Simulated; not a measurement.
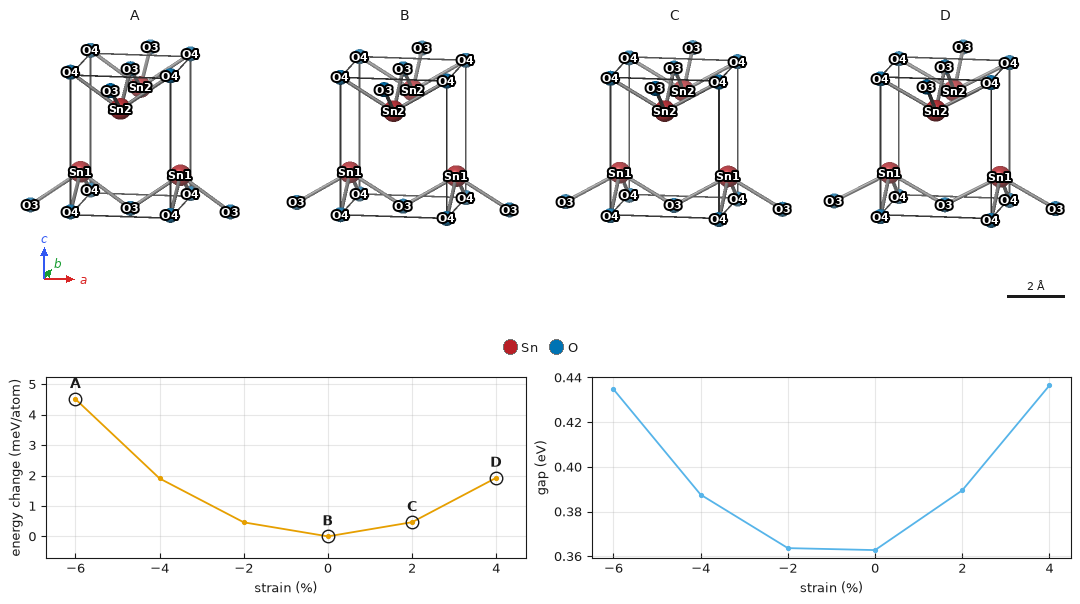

Members of a series of calculations on a crystal of SnO (set up in P4/nmm), marked on the first curve. A ball-and-stick model of the cell of the calculation, seen slightly off an axis.

All numbers below come from DFT r2SCAN, scalar-relativistic, plane waves, PAW. Settings: plane-wave cutoff 500 eV; k-point mesh 10 × 10 × 8; occupations gaussian; smearing width 0.01 eV; no spin polarisation.

**Which kind of strain is it, and how does the structure respond?**

Uniaxial strain along a; b, c and atoms relaxed. A (strain −6.0 %): energy change 4.5 meV/atom, volume 17.98 Å³ per atom, gap 0.43 eV. B (strain 0.0 %): energy change 0.0 meV/atom, volume 17.89 Å³ per atom, gap 0.36 eV. C (strain 2.0 %): energy change 0.5 meV/atom, volume 17.93 Å³ per atom, gap 0.39 eV. D (strain 4.0 %): energy change 1.9 meV/atom, volume 18.01 Å³ per atom, gap 0.44 eV. The rest compares A with D. The volume changes by +0.2 %, with a 3.579 → 3.960 Å (+10.6 %), b 4.003 → 3.674 Å (−8.2 %), c 5.018 → 4.952 Å (−1.3 %). Near-neighbour distances before and after: O–Sn 2.185 → 2.254 Å, O–Sn 2.260 → 2.200 Å.

Limits of the set-up: without a dispersion correction the spacing of layers or molecules that only dispersion holds together is unreliable.

Wall time of the runs with 4 atoms in the input, where recorded: r2SCAN single point, 21 s on one thread of Intel Xeon Platinum 8375C (Ice Lake); r2SCAN cell relaxation (5 runs), 4.4 to 5.5 min each on one thread of Arm Neoverse V1. This isn't a like-for-like benchmark. The hosts were shared with other jobs. The program was a development build.
